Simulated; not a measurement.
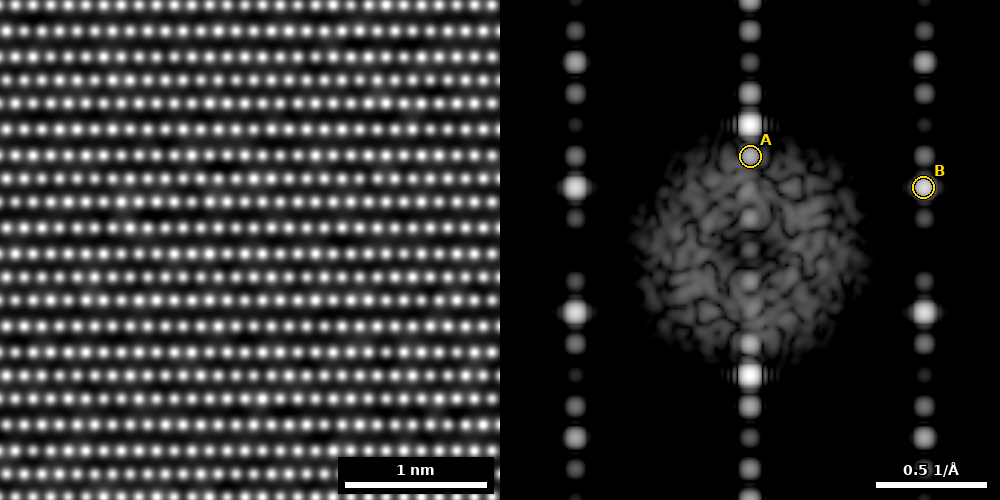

iDPC-like image of a crystal. Simulated as the projected potential of neutral atoms (B = 0.5 Å²) blurred by a 0.53 Å probe, the thin-sample limit of integrated differential phase contrast. The speckle of an amorphous layer was added.

The right panel is the modulus of the image's Fourier transform on a logarithmic scale.

Question: Which lattice spacings do the marked spots stand for, and what angle do A and B enclose?

Answer: A: 2.3 Å, B: 1.2 Å; A and B enclose about 70°.

The crystal is Zn3Cu (P4/mmm, No. 123) along [210]; the spots are (0 0 -3) and (1 -2 -2). Model: the end point of a relaxation with the program, DFT PBE, scalar-relativistic, plane waves, PAW.

The PBE cell relaxation behind this (4 atoms in its input) took 74 s of wall time on one thread (processor not recorded). The program was a development build.
